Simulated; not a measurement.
Given this structure:

Space group I4_1/amd:1 (No. 141). a = 4.256 Å, b = 4.256 Å, c = 8.106 Å, α = 90.00°, β = 90.00°, γ = 90.00°
```tsv
atom	site	symmetry	x	y	z
Mo	8e	2mm.	0.0000	0.0000	0.2580
N	4a	-4m2	0.0000	0.0000	0.0000
```

### Give a crystallographic description of this input.

Chemical formula Mo2N. The symmetry is that of I4_1/amd (No. 141), on a body-centred tetragonal lattice. It has 12 atoms to the cell (8 Mo, 4 N). Mo is surrounded by three N in a T-shaped arrangement at 2.09 to 2.13 Å. N is coordinated by six Mo in an octahedral arrangement at 2.09 to 2.13 Å. Not all metal-metal contacts are counted. The bonds build a three-dimensional framework.

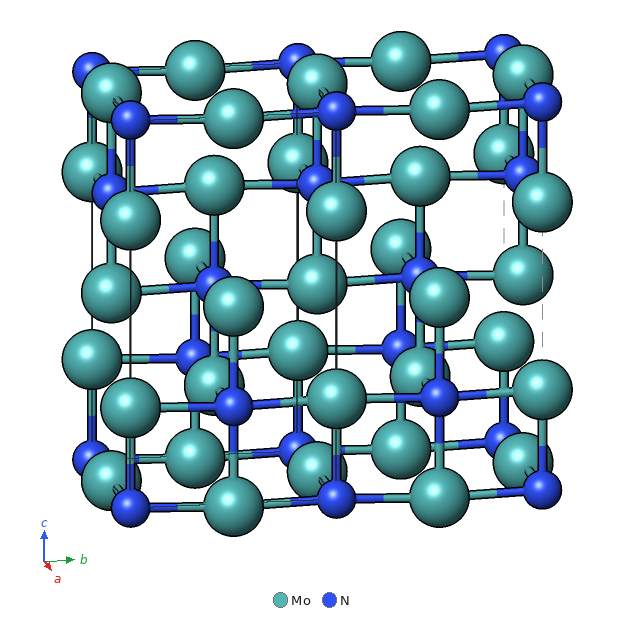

Ball-and-stick representation of a periodic structure, projected slightly off an axis. A block of 1×2×1 cells is shown, with one conventional unit cell in solid outline.

Shown is a structure as deposited in the Crystallography Open Database, scaled to 104.0 % of the listed volume, as it stood before any relaxation. The program was used for an electronic-structure calculation on it.

At this level of theory the cell isn't at rest (stretched, at -5 GPa), so its distances can differ from those at equilibrium, the more so the softer the solid.

Cost: the run behind this (6 atoms in its input) needed 75 s of wall time on one thread of Intel Xeon Platinum 8488C (Sapphire Rapids), with a peak memory of 0.71 GiB. Command: `dft run input.yaml --threads 1 --pin off --max-ram 2560MiB --backend cpu --events-out ev --progress --plain --runs-dir out`. The host was shared with other jobs. The program was a development build.
